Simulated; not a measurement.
**CaCo$_{2}$As$_{2}$: density, localisation and related maps**

```cif
data_structure
_symmetry_space_group_name_H-M 'P 1'
_symmetry_Int_Tables_number 1
_cell_length_a 3.9729
_cell_length_b 3.9729
_cell_length_c 9.9538
_cell_angle_alpha 90.000
_cell_angle_beta 90.000
_cell_angle_gamma 90.000
_cell_volume 157.11
loop_
_atom_site_label
_atom_site_type_symbol
_atom_site_fract_x
_atom_site_fract_y
_atom_site_fract_z
_atom_site_occupancy
Ca1 Ca 0.00000 0.00000 0.00000 1
Ca2 Ca 0.50000 0.50000 0.50000 1
Co1 Co 0.00000 0.50000 0.25000 1
Co2 Co 0.50000 0.00000 0.75000 1
Co3 Co 0.50000 0.00000 0.25000 1
Co4 Co 0.00000 0.50000 0.75000 1
As1 As 0.00000 0.00000 0.36563 1
As2 As 0.50000 0.50000 0.86563 1
As3 As 0.00000 0.00000 0.63437 1
As4 As 0.50000 0.50000 0.13437 1
```

Space group I4/mmm; a structure from a database of computed crystals, not necessarily the ambient phase; changed on purpose from its base cell (volume × 0.97, shape and atoms relaxed); computed pressure about 3 GPa in this cell; spin-polarised.

These are results of DFT r2SCAN, scalar-relativistic, plane waves, PAW, not measurements.

Core electrons are frozen (PAW), and the valence fields are smoothed inside the atomic spheres.

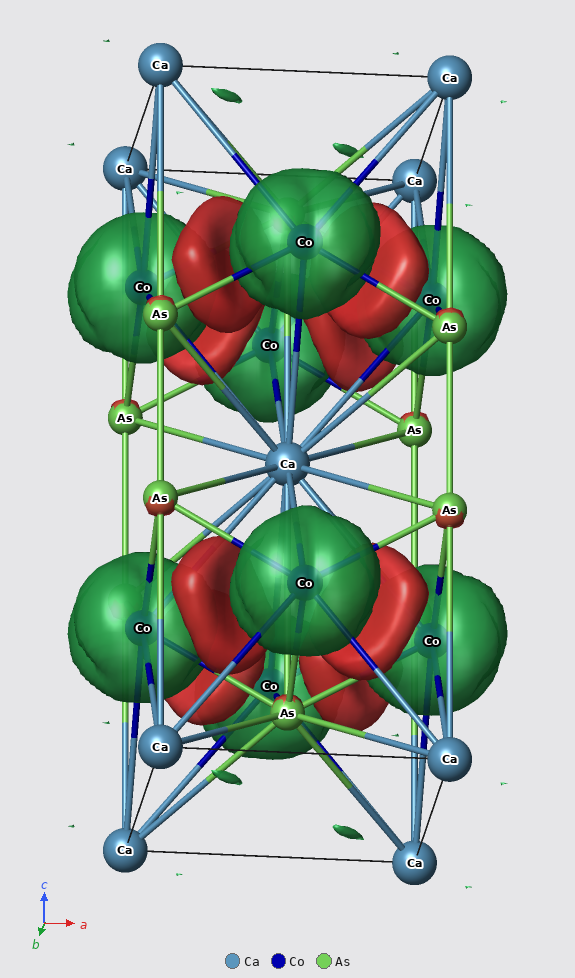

Figure 1. Isosurfaces of the spin density at +0.008 (green) and −0.008 e/Å³ (red), seen at an oblique angle. Sticks mark near contacts.

Q: Which atoms carry the moments, and with what signs?

A: The largest spin moments sit on Co: +0.8 μB (×4) in one cell of 10 atoms: parallel moments (a ferromagnetic arrangement) in this solution. The cell of the calculation (5 atoms) carries 1.6 μB of net spin moment.

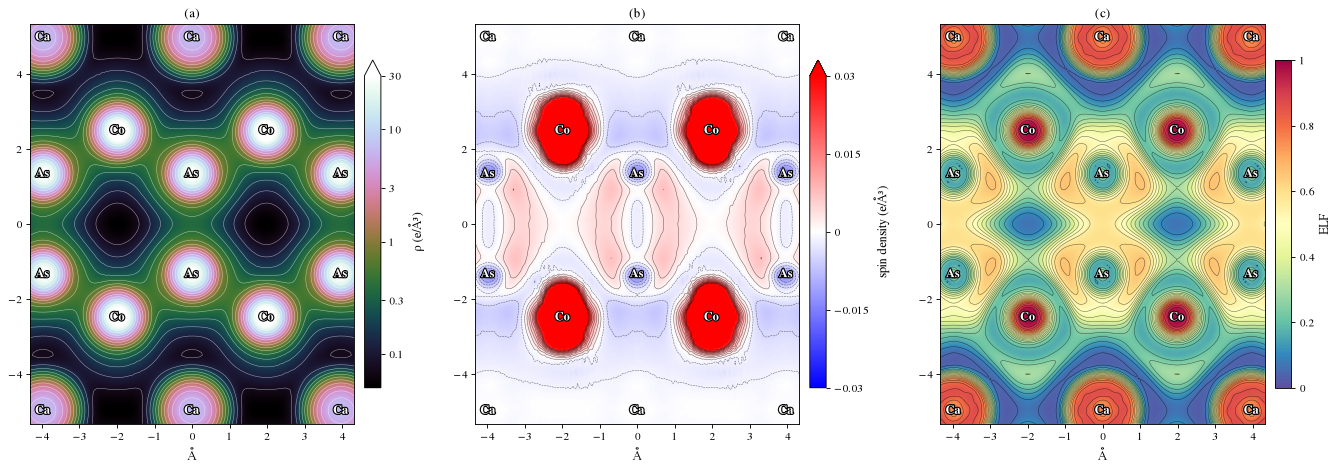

Figure 2. (a) valence electron density; (b) spin density (up minus down); (c) electron localisation function on the (100) plane of the conventional cell.

Q: Interpret the plot.

A: The plane passes through Ca, Co and As nuclei.
Co–As (2.30 Å): ρ is about 0.56 e/Å³ halfway; the ELF is about 0.45 at the midpoint.
As–As (2.67 Å): the density is about 0.37 e/Å³ at the midpoint; the ELF is about 0.60 at the midpoint.
Ca–Co (3.18 Å): ρ is about 0.11 e/Å³ halfway; the ELF is about 0.15 at the midpoint; no shared electron pair shows on this line.
Between the atoms the lowest density in this plane is 0.05 e/Å³.
The features right at Ca and Co lie inside the PAW spheres, where the map follows smoothed inner orbitals and isn't to be read closely.

Q: Does the calculation make it a metal, or give it a gap?

A: It is metallic or semimetallic at this level of theory: no gap opens.

Run time: the r2SCAN fixed-volume relaxation behind this (5 atoms in its input) needed 7.5 min of wall time on 2 threads of virtual AMD Turin (Zen 5), with a peak memory of 1.7 GiB. The command was `dft run input.yaml --threads 2 --pin off --max-ram 5120MiB --backend cpu --events-out ev --progress --plain --runs-dir out`. The host was shared, and the program was a development build.
